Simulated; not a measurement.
Geometry relaxation, with input and output: Ga$_{24}$P$_{24}$H (charge −1) (part 3 of 3)

Continued. System: Ga$_{24}$P$_{24}$H (defect cell, 49 atoms in the cell, total charge −1). Method: DFT PBE, scalar-relativistic, plane waves, PAW, no spin polarisation; cutoff 420 eV, 2×2×2 k-mesh, Gaussian smearing of 0.01 eV. The structure derives from a Materials Project entry. It belongs to a series of runs on one base structure; here: H interstitial, charge -1, atoms relaxed at the host's cell.

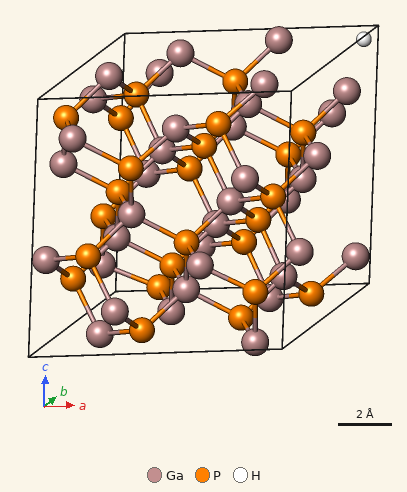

*The geometry at step 10 of the log (ball-and-stick view of the cell of the calculation, seen slightly off an axis).*

### Trajectory as extended XYZ (Å, eV, eV/Å), 2 of the 10 frames kept, from step=1 to step=10
```
49
Lattice="7.7622 0.0000 -6.3938 -3.8811 -6.7223 -6.3938 -3.8811 6.7223 -6.3938" Properties=species:S:1:pos:R:3:forces:R:3 step=1 energy=-108955.32588
Ga    0.0035   -2.2381   -3.1794    0.0175   0.0377  -0.0248
Ga   -1.9362    1.1222   -9.5683    0.0501  -0.0025  -0.0838
Ga   -1.9400    1.1160   -3.1794    0.0239  -0.0340  -0.0248
Ga    3.8818   -2.2520   -9.5722   -0.0167  -0.2557  -0.0732
Ga    0.0094    4.4878   -9.5722    0.2298   0.1134  -0.0732
Ga    1.9399    1.1157   -9.5683   -0.0272  -0.0421  -0.0838
Ga    1.9365    1.1221   -3.1794   -0.0414  -0.0037  -0.0248
Ga   -5.8048    1.1301   -9.5525   -0.1957  -0.1104  -0.1801
Ga   -3.8912   -2.2358   -9.5722   -0.2131   0.1423  -0.0732
Ga    1.9237   -5.5921   -9.5525    0.1934  -0.1143  -0.1801
Ga    3.8811    4.4620   -9.5525    0.0022   0.2246  -0.1801
Ga   -0.0038   -2.2379   -9.5683   -0.0229   0.0446  -0.0838
Ga    5.8335   -1.1147   -6.3802    0.1821   0.1155   0.3281
Ga   -3.8781    2.2406   -6.3723   -0.0421   0.0135   0.0094
Ga    3.8795    2.2382   -6.3723    0.0328   0.0297   0.0094
Ga    1.9418   -1.1214   -6.3743    0.0653  -0.0432   0.0444
Ga   -1.9514    5.6093   -6.3802   -0.1911   0.1000   0.3281
Ga    0.0002    2.2423   -6.3743    0.0047   0.0781   0.0444
Ga   -3.8821   -4.4947   -6.3802    0.0089  -0.2155   0.3281
Ga    0.0007    2.2452  -12.7620   -0.0159   0.0262   0.0059
Ga    1.9440   -1.1232  -12.7620    0.0306   0.0007   0.0059
Ga   -0.0014   -4.4788   -6.3723    0.0093  -0.0432   0.0094
Ga   -1.9448   -1.1219  -12.7620   -0.0147  -0.0269   0.0059
Ga   -1.9420   -1.1210   -6.3743   -0.0700  -0.0350   0.0444
P    -3.8801    4.4769   -7.1839    0.0031  -0.0019  -0.0183
P    -1.9393    1.1200   -7.1776    0.0102  -0.0099   0.0030
P     5.8172    1.1218   -7.1839   -0.0032  -0.0017  -0.0183
P     3.8839   -2.2401   -7.1774   -0.0755   0.0585   0.0257
P    -0.0020    4.4836   -7.1774   -0.0129  -0.0946   0.0257
P     1.9396    1.1195   -7.1776   -0.0136  -0.0039   0.0030
P    -1.9371   -5.5987   -7.1839    0.0001   0.0036  -0.0183
P     1.9412    1.1199  -13.5602    0.0303   0.0084   0.0477
P    -3.8819   -2.2435   -7.1774    0.0884   0.0361   0.0257
P    -1.9405    1.1212  -13.5602   -0.0224   0.0220   0.0477
P    -0.0007   -2.2411  -13.5602   -0.0079  -0.0304   0.0477
P    -0.0003   -2.2395   -7.1776    0.0035   0.0138   0.0030
P    -1.9412   -1.1242   -3.9836    0.0144   0.1061   0.0297
P    -3.8730    2.2452  -10.3757    0.0592   0.0443   0.0314
P     3.8810    2.2315  -10.3757    0.0088  -0.0734   0.0314
P     1.9408   -1.1246  -10.3724   -0.0021   0.0963   0.0432
P     1.9442   -1.1190   -3.9836   -0.0991  -0.0406   0.0297
P     0.0035    2.2431  -10.3724   -0.0823  -0.0499   0.0432
P    -0.0030    2.2432   -3.9836    0.0847  -0.0656   0.0297
P     3.8810   -4.5161  -10.3826    0.0008  -0.0248  -0.0570
P    -5.8515   -1.1030  -10.3826   -0.0219   0.0117  -0.0570
P    -0.0079   -4.4768  -10.3757   -0.0680   0.0291   0.0314
P     1.9705    5.6191  -10.3826    0.0211   0.0131  -0.0570
P    -1.9443   -1.1185  -10.3724    0.0844  -0.0463   0.0432
H     0.0000    0.0000  -17.4814    0.0000   0.0000  -0.3932
49
Lattice="7.7622 0.0000 -6.3938 -3.8811 -6.7223 -6.3938 -3.8811 6.7223 -6.3938" Properties=species:S:1:pos:R:3:forces:R:3 step=10 energy=-108955.75787
Ga   -0.0031   -2.2497   -3.2005    0.0004   0.0010  -0.0018
Ga   -1.9421    1.1145   -9.5580   -0.0004   0.0006  -0.0001
Ga   -1.9467    1.1275   -3.2005    0.0007  -0.0009  -0.0018
Ga    3.8861   -2.2335   -9.5032    0.0008  -0.0008   0.0011
Ga   -0.0088    4.4822   -9.5032    0.0003   0.0011   0.0011
Ga    1.9363    1.1247   -9.5580    0.0008   0.0000  -0.0001
Ga    1.9498    1.1221   -3.2005   -0.0011  -0.0002  -0.0018
Ga   -5.8325    1.1099   -9.5417    0.0009   0.0004   0.0011
Ga   -3.8773   -2.2487   -9.5032   -0.0011  -0.0003   0.0011
Ga    1.9550   -5.6060   -9.5417   -0.0008   0.0005   0.0011
Ga    3.8774    4.4961   -9.5417   -0.0001  -0.0010   0.0011
Ga    0.0059   -2.2392   -9.5580   -0.0004  -0.0007  -0.0001
Ga    6.0105   -1.0084   -6.2894   -0.0004   0.0004  -0.0015
Ga   -3.8862    2.2093   -6.3757    0.0002   0.0002   0.0011
Ga    3.8564    2.2609   -6.3757    0.0001  -0.0002   0.0011
Ga    1.9773   -1.1267   -6.3719    0.0000  -0.0003  -0.0002
Ga   -2.1319    5.7095   -6.2894   -0.0001  -0.0006  -0.0015
Ga   -0.0129    2.2757   -6.3719    0.0002   0.0001  -0.0002
Ga   -3.8786   -4.7010   -6.2894    0.0005   0.0002  -0.0015
Ga    0.0101    2.2800  -12.7524   -0.0003   0.0006   0.0001
Ga    1.9695   -1.1488  -12.7524    0.0007  -0.0001   0.0001
Ga    0.0297   -4.4702   -6.3757   -0.0002   0.0001   0.0011
Ga   -1.9796   -1.1313  -12.7524   -0.0004  -0.0006   0.0001
Ga   -1.9644   -1.1490   -6.3719   -0.0002   0.0001  -0.0002
P    -3.8836    4.4178   -7.2190    0.0002   0.0027   0.0010
P    -1.9371    1.1008   -7.1639    0.0017   0.0008  -0.0001
P     5.7678    1.1544   -7.2190    0.0022  -0.0015   0.0010
P     3.9596   -2.1920   -7.1203   -0.0001  -0.0004  -0.0011
P    -0.0815    4.5251   -7.1203    0.0004   0.0002  -0.0011
P     1.9219    1.1272   -7.1639   -0.0002  -0.0018  -0.0001
P    -1.8841   -5.5722   -7.2190   -0.0024  -0.0011   0.0010
P     1.9316    1.1003  -13.5441   -0.0007   0.0011  -0.0004
P    -3.8781   -2.3332   -7.1203   -0.0003   0.0003  -0.0011
P    -1.9187    1.1226  -13.5441   -0.0006  -0.0011  -0.0004
P    -0.0129   -2.2230  -13.5441    0.0013   0.0000  -0.0004
P     0.0153   -2.2280   -7.1639   -0.0015   0.0011  -0.0001
P    -1.9487   -1.1209   -3.9794   -0.0014   0.0017   0.0014
P    -3.8877    2.2258  -10.3780    0.0015   0.0022  -0.0008
P     3.8715    2.2539  -10.3780    0.0011  -0.0024  -0.0008
P     1.9510   -1.1196  -10.3536   -0.0012   0.0021  -0.0003
P     1.9451   -1.1272   -3.9794   -0.0007  -0.0021   0.0014
P    -0.0059    2.2494  -10.3536   -0.0012  -0.0021  -0.0003
P     0.0036    2.2481   -3.9794    0.0021   0.0004   0.0014
P     3.8845   -4.4664  -10.3239   -0.0010  -0.0017   0.0004
P    -5.8102   -1.1309  -10.3239   -0.0010   0.0017   0.0004
P     0.0162   -4.4798  -10.3780   -0.0026   0.0002  -0.0008
P     1.9257    5.5972  -10.3239    0.0019   0.0000   0.0004
P    -1.9451   -1.1298  -10.3536    0.0025   0.0000  -0.0003
H     0.0000    0.0000  -18.3806    0.0000   0.0000   0.0002
```

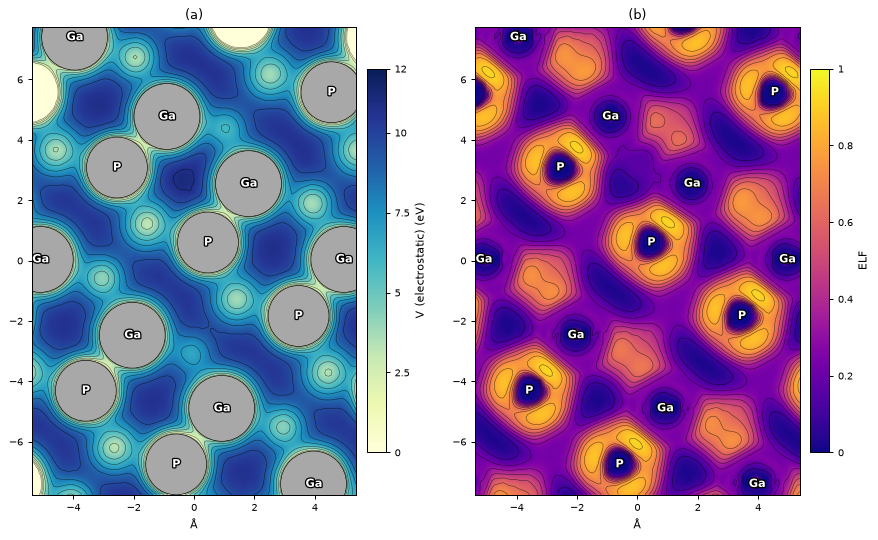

*(a) electrostatic potential (local pseudopotential plus Hartree) felt by an electron; (b) electron localisation function on the (101̄) plane of the calculation cell. Grey discs, where drawn, cover atomic cores.*

Atoms in the plane: Ga and P. Ga–P (2.37 Å): the ELF is about 0.75 at the midpoint. The strong features right at Ga lie inside the PAW spheres (semicore, d or f shells) and say nothing about bonding. Outside the cores the potential energy rises away from the atoms and is highest about 1.3 Å from the nearest atoms; outside the discs it spans about 10 eV, and its zero is arbitrary. The plotted fields are those of the smooth pseudo-waves, so they aren't physical inside the PAW spheres.

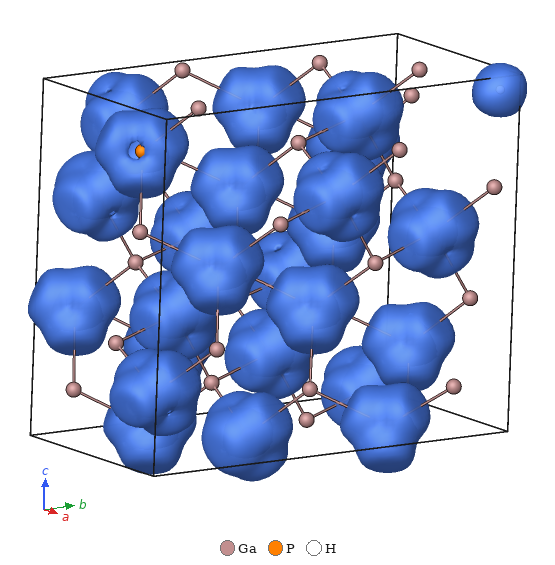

*Isosurface of the ELF at 0.7 (blue), seen slightly off an axis. Core shells and regions of very low density are left out. Sticks mark near contacts. The outline is the calculation cell.*

Values along some short contacts: Ga–P (2.36 Å): the ELF is about 0.75 at the midpoint.

This output came from the following input.

### The input
```yaml
crystal:
  lattice:
    - [7.7621949439, 0.0, -6.3938253771]
    - [-3.881097472, -6.7222580106, -6.3938253771]
    - [-3.881097472, 6.7222580106, -6.3938253771]
  atoms:
    - { symbol: Ga, position: [0.166054563, 0.3320760482, -0.0008651612] }
    - { symbol: Ga, position: [0.332542921, 0.4985072998, 0.6654473055] }
    - { symbol: Ga, position: [-0.0008651612, 0.166054563, 0.3320760482] }
    - { symbol: Ga, position: [0.8324318541, 0.499839828, 0.1648356933] }
    - { symbol: Ga, position: [0.499839828, 0.1648356933, 0.8324318541] }
    - { symbol: Ga, position: [0.6654473055, 0.332542921, 0.4985072998] }
    - { symbol: Ga, position: [0.3320760482, -0.0008651612, 0.166054563] }
    - { symbol: Ga, position: [-0.0005410145, 0.6632277171, 0.8313399882] }
    - { symbol: Ga, position: [0.1648356933, 0.8324318541, 0.499839828] }
    - { symbol: Ga, position: [0.6632277171, 0.8313399882, -0.0005410145] }
    - { symbol: Ga, position: [0.8313399882, -0.0005410145, 0.6632277171] }
    - { symbol: Ga, position: [0.4985072998, 0.6654473055, 0.332542921] }
    - { symbol: Ga, position: [0.8336439758, 0.1650195438, -0.0007981831] }
    - { symbol: Ga, position: [-0.0008623453, 0.3320942062, 0.6654073687] }
    - { symbol: Ga, position: [0.6654073687, -0.0008623453, 0.3320942062] }
    - { symbol: Ga, position: [0.4990917523, 0.3323383788, 0.1655227542] }
    - { symbol: Ga, position: [0.1650195438, -0.0007981831, 0.8336439758] }
    - { symbol: Ga, position: [0.3323383788, 0.1655227542, 0.4990917523] }
    - { symbol: Ga, position: [-0.0007981831, 0.8336439758, 0.1650195438] }
    - { symbol: Ga, position: [0.6653926328, 0.4983004385, 0.8322918993] }
    - { symbol: Ga, position: [0.8322918993, 0.6653926328, 0.4983004385] }
    - { symbol: Ga, position: [0.3320942062, 0.6654073687, -0.0008623453] }
    - { symbol: Ga, position: [0.4983004385, 0.8322918993, 0.6653926328] }
    - { symbol: Ga, position: [0.1655227542, 0.4990917523, 0.3323383788] }
    - { symbol: P, position: [0.0412775147, 0.2081520997, 0.8741394575] }
    - { symbol: P, position: [0.2076344475, 0.3741636718, 0.5407812115] }
    - { symbol: P, position: [0.8741394575, 0.0412775147, 0.2081520997] }
    - { symbol: P, position: [0.7077590641, 0.3740130884, 0.0407795881] }
    - { symbol: P, position: [0.3740130884, 0.0407795881, 0.7077590641] }
    - { symbol: P, position: [0.5407812115, 0.2076344475, 0.3741636718] }
    - { symbol: P, position: [0.2081520997, 0.8741394575, 0.0412775147] }
    - { symbol: P, position: [0.8736677087, 0.5402843534, 0.7068801844] }
    - { symbol: P, position: [0.0407795881, 0.7077590641, 0.3740130884] }
    - { symbol: P, position: [0.5402843534, 0.7068801844, 0.8736677087] }
    - { symbol: P, position: [0.7068801844, 0.8736677087, 0.5402843534] }
    - { symbol: P, position: [0.3741636718, 0.5407812115, 0.2076344475] }
    - { symbol: P, position: [0.0409581528, 0.3746554993, 0.2074190119] }
    - { symbol: P, position: [0.2082806745, 0.540243893, 0.8742435319] }
    - { symbol: P, position: [0.8742435319, 0.2082806745, 0.540243893] }
    - { symbol: P, position: [0.7074376735, 0.5410558661, 0.3737607667] }
    - { symbol: P, position: [0.3746554993, 0.2074190119, 0.0409581528] }
    - { symbol: P, position: [0.5410558661, 0.3737607667, 0.7074376735] }
    - { symbol: P, position: [0.2074190119, 0.0409581528, 0.3746554993] }
    - { symbol: P, position: [0.8746110509, 0.7105219645, 0.0387156893] }
    - { symbol: P, position: [0.0387156893, 0.8746110509, 0.7105219645] }
    - { symbol: P, position: [0.540243893, 0.8742435319, 0.2082806745] }
    - { symbol: P, position: [0.7105219645, 0.0387156893, 0.8746110509] }
    - { symbol: P, position: [0.3737607667, 0.7074376735, 0.5410558661] }
    - { symbol: H, position: [0.9113672283, 0.9113672283, 0.9113672283] }
  host:
    lattice:
      - [3.881097472, 0.0, 0.0]
      - [-1.940548736, 3.3611290053, 0.0]
      - [0.0, 0.0, 6.3938253771]
    atoms:
      - { symbol: Ga, position: [0.6666666667, 0.3333333333, 0.4999503391] }
      - { symbol: Ga, position: [0.3333333333, 0.6666666667, -4.96609e-05] }
      - { symbol: P, position: [0.6666666667, 0.3333333333, 0.8740496609] }
      - { symbol: P, position: [0.3333333333, 0.6666666667, 0.3740496609] }
total_charge: -1
basis:
  ecutwfc: 420
  xc_grid: 2
kpoints:
  mp_grid: { grid: [2, 2, 2], shift: [0.5, 0.5, 0.5] }
hamiltonian:
  xc: pbe
scf:
  occupations: { method: gaussian, width: 0.01 }
output:
  forces: true
  stress: false
  eigenvalues: true
  charged_corrections:
    defect_position: [0.85714286, 0.85714286, 0.85714286]
    epsilon: [[12.175, 0.0, 0.0], [0.0, 12.175, 0.0], [0.0, 0.0, 12.9624]]
  write_density: true
  write_potential: true
  elf: true
  volumetric_format: npy
relax:
  adjacent_minimum: "off"
  f_tol: 0.025
  max_steps: 45
```

Launched with:
```bash
dft run input.yaml --threads 4 --pin off --max-ram 6144MiB --backend cpu --events-out ev --progress --plain --runs-dir out
```

### Key numbers

```csv
quantity,value
outcome,converged
electrons treated,434
free energy,−108955.7579 eV
Fermi energy,7.527 eV
gap on the k-point mesh,1.52 eV
final volume,1000.88 Å³
largest force (length of the vector) at the end,0.003 eV/Å
hardware,"4 threads of Intel Xeon (Granite Rapids), 176 GiB of memory available, shared host"
wall time,2.3 min (CPU time 8.9 min)
peak memory,2.7 GiB
```
